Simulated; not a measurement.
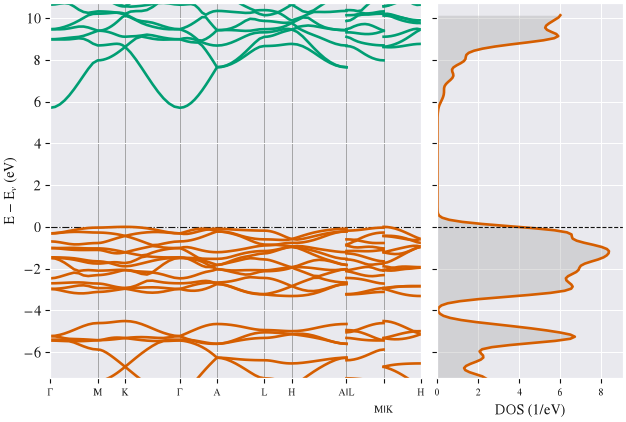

Band structure and density of states. Energies are counted from the top of the valence band. The DOS curve is built from the levels of the k mesh with Gaussians 0.55 eV wide, which also blur the band edges; ripples of that width can come from the mesh.

Q: Which system does the plot belong to?
A. SiO2, space group P3_121 (No. 152), 9 atoms in the cell (a = 4.915 Å, c = 5.431 Å (hexagonal axes)); LDA
B. TiSi2, space group Cmcm (No. 63), 6 atoms in the primitive cell (a = 6.99 Å, b = 6.99 Å, c = 3.57 Å, α = 90.00°, β = 90.00°, γ = 150.73°); PBEsol
C. Ge, space group Imma (No. 74), 2 atoms in the primitive cell (a = 3.91 Å, b = 3.91 Å, c = 3.91 Å, α = 100.77°, β = 94.74°, γ = 136.93°); r2SCAN

A: A. An insulator. The gap along this path is 5.71 eV and indirect, from the valence-band top at K to the conduction-band bottom at Γ; the smallest direct gap is 6.00 eV, between Γ and A. At M the top valence band lies only 0.03 eV lower. The top valence level at K is a single band, not degenerate (spin aside). The top valence band spans 0.6 eV and the lowest conduction band 3.1 eV. A hexagonal (primitive) lattice: the path Γ–M–K–Γ–A–L–H–A|L–M|K–H runs through the special points of its Brillouin zone.

Method: LDA, built-in PAW, no spin polarisation, no spin-orbit coupling, 6×6×5 k mesh, 420 eV cutoff, Fermi-Dirac smearing of 0.05 eV.

The PAW data sets were made with another functional. LDA, GGA and most meta-GGA functionals understate gaps.

Wall times: LDA band structure (9 atoms), 18 s on 4 threads of Arm Neoverse V2; PBEsol band structure (6 atoms), 23 s on one thread of Intel Xeon at 2.3 GHz; r2SCAN band structure (2 atoms), 56 s on one thread of Arm Neoverse V1. Launch command of the longest: `dft run input.yaml --threads 1 --pin off --max-ram 3072MiB --backend cpu --events-out ev --progress --plain --runs-dir out`. Each time covers all that its run computed. The hosts were shared with other jobs. The program was a development build.
